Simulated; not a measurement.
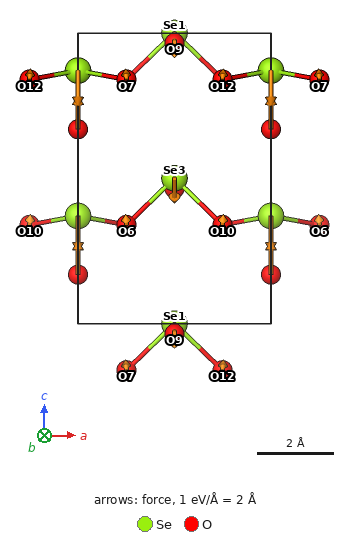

Starting geometry of solid SeO2 (built on the database structure type) with the computed forces as orange arrows. Style: ball-and-stick. Shown: the cell of the calculation, along the b axis.

Method: DFT, r2SCAN+rVV10, plane waves, PAW. Settings: plane-wave cutoff 500 eV; k-point mesh 4 × 6 × 4; occupations fermi dirac; smearing width 0.03 eV; no spin polarisation; cell and atoms relaxed; force threshold 0.01 eV/Å; at most 120 steps.

Question: What follows when this structure is relaxed?

Answer: It isn't relaxed: the largest force vector, on Se atoms, is 0.50 eV/Å. The final displacements have little in common with the starting forces (cosine between the two patterns −0.06). The largest moves relative to the cell, 0.15 Å, are those of O atoms. By element the largest moves are O 0.15 Å, Se 0.09 Å. Cell: a 5.101 → 5.082 Å (−0.4 %), b 4.474 → 4.487 Å (+0.3 %), c 7.685 → 7.321 Å (−4.7 %). Volume −4.8 %. Among the contacts that change: O–Se 1.635 → 1.625 Å, O–Se 1.818 → 1.809 Å. The space group stays Pmc2_1 (No. 26). Over 7 accepted moves (8 points after the start) the energy falls by 55.2 meV per cell of the calculation. The largest force component goes from 0.49 to 0.0034 eV/Å. Pressure: −2.44 GPa at the start and 0.02 GPa at the end. The SCF was repeated once at an unchanged geometry on a basis and grid sized afresh for the cell, which shifted the energy by 4.1 meV per cell of the calculation at most.

Timing: the r2SCAN+rVV10 relaxation behind this (12 atoms in its input) took 2 min of wall time on one NVIDIA H100 GPU, with 2 threads of AMD EPYC 7R13 (Zen 3). The host was shared, and the program was a development build.
